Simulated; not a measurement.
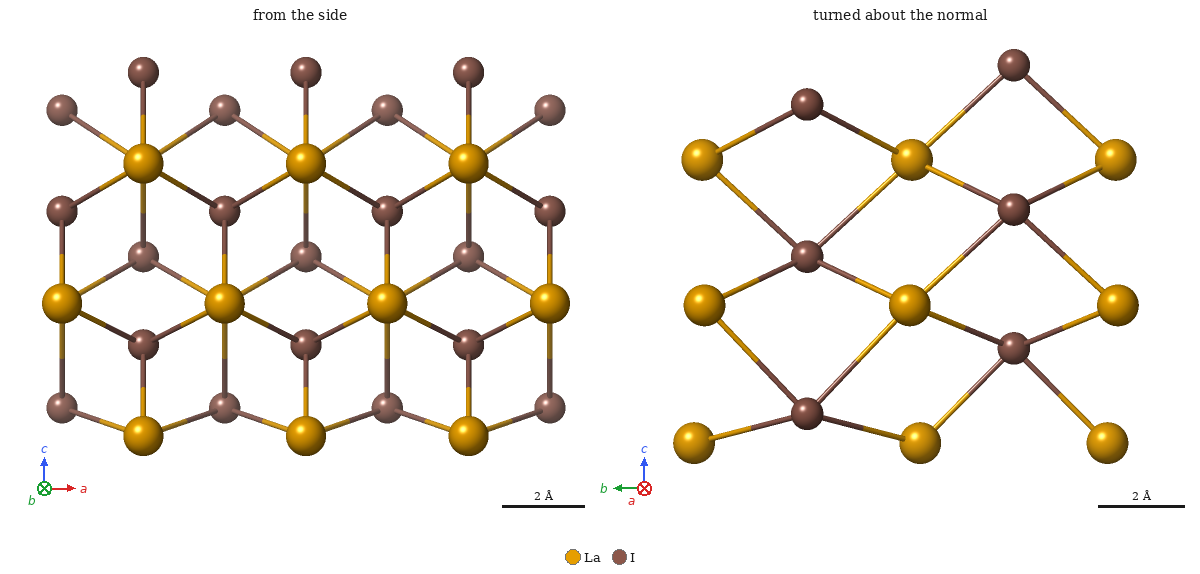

A ball-and-stick picture of a periodic slab, seen from the side and turned about the normal. The surface normal points up in side views; the vacuum is left out. 3×1 cells are drawn in the plane, with atoms at the edges repeated.

The cell holds 6 La, 6 I. The slab was cut from bulk LaI (P6_3/mmc).

Q: With which atoms do the two faces end?

A: The top face ends in I, the bottom face in La. The faces differ, so the slab can carry a dipole.

Q: What is its extent along the surface normal?

A: About 9 Å from the lowest to the highest atom.

Q: What layers make up the slab, from top to bottom?

A: Nine planes: I / I / La / I / I / La / I / I / La.

Q: What is the orientation of the surface?

A: (1 0 0).

Computational set-up: DFT PBE, scalar-relativistic, plane waves, PAW, a 420 eV plane-wave basis, a 9×4×1 grid in reciprocal space, Gaussian smearing of 0.1 eV, no spin polarisation.

Q: What work functions does the calculation give?

A: 4.01 eV at the top and 2.72 eV at the bottom.

It goes back to a structure based on an entry of the Crystallography Open Database, from which, or from its relaxed cell, a slab was cut. The atoms were relaxed in a fixed cell with the program, DFT PBE, scalar-relativistic, plane waves, PAW.

Time and hardware: the PBE relaxation behind this (12 atoms in its input) needed 5.3 min on 4 threads of Intel Xeon Platinum 8375C (Ice Lake), with a peak memory of 2.8 GiB. Command: `dft run input.yaml --threads 4 --pin off --max-ram 10240MiB --backend cpu --events-out ev --progress --plain --runs-dir out`. The host was shared, and the program was a development build.
